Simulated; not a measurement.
# WS$_{2}$: what the fields show

```
W S
1.0
    -3.14578    0.00000    0.00000
     0.00000   -5.44864    0.00000
     0.76290    0.00000   16.95342
W S
2 4
Cartesian
  0.0000 -3.6324 0.0000
  -1.5729 -0.9081 0.0000
  -0.8100 -4.5405 15.3864
  -2.3829 -1.8162 15.3864
  -1.5729 -4.5405 1.5670
  0.0000 -1.8162 1.5670
```

Space group C2; a cell that goes back to a database of computed crystals (as listed there, or changed since), not necessarily the ambient phase.

All numbers below come from DFT PBEsol, scalar-relativistic, plane waves, PAW.

The density is the valence pseudo-density of a PAW calculation; it isn't the true density close to the nuclei.

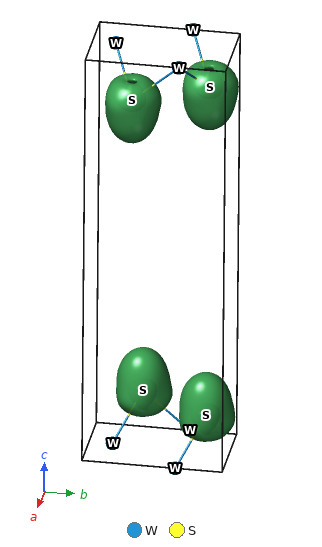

Figure 1. Isosurface of the electron localisation function at 0.7 (green), seen at an oblique angle. Core shells and regions of very low density are left out. Sticks mark near contacts.

### Identify the bonds, lone pairs and shells in this picture.

The ELF exceeds this value in four regions wrapped around S (the valence shell of each), counted in one cell of 6 atoms. Regions shared between cells count once.


W–S (2.40 Å): the ELF peaks at about 0.85 in the valence shell of S, 0.8 Å from its nucleus, and is about 0.50 at the midpoint.

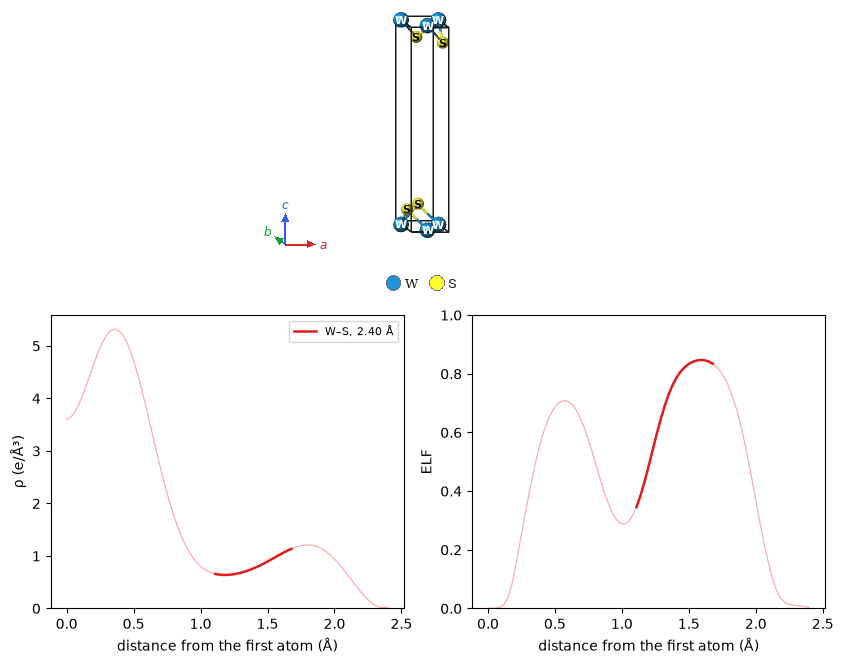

Figure 2. Valence pseudo-density and electron localisation function along straight lines between neighbouring atoms. Thin, pale parts lie inside the atomic spheres. The structure is drawn too.

### What can be read from the curves?

W–S (2.40 Å): ρ at the midpoint is about 0.64 e/Å³; the ELF peaks at about 0.85 in the valence shell of S, 0.8 Å from its nucleus, and is about 0.50 at the midpoint.

### Metal or insulator at this level of theory?

It is gapped, with a Kohn–Sham gap of 1.9 eV on the k-point mesh, an upper bound to the gap of this method.

Time and hardware: the PBEsol relaxation behind this (3 atoms in its input) took 25 s on one thread of AMD EPYC 9R45 (Zen 5), with a peak memory of 0.56 GiB. The command was `dft run input.yaml --threads 1 --pin off --max-ram 2560MiB --backend cpu --events-out ev --progress --plain --runs-dir out`. The host was shared, and the program was a development build.
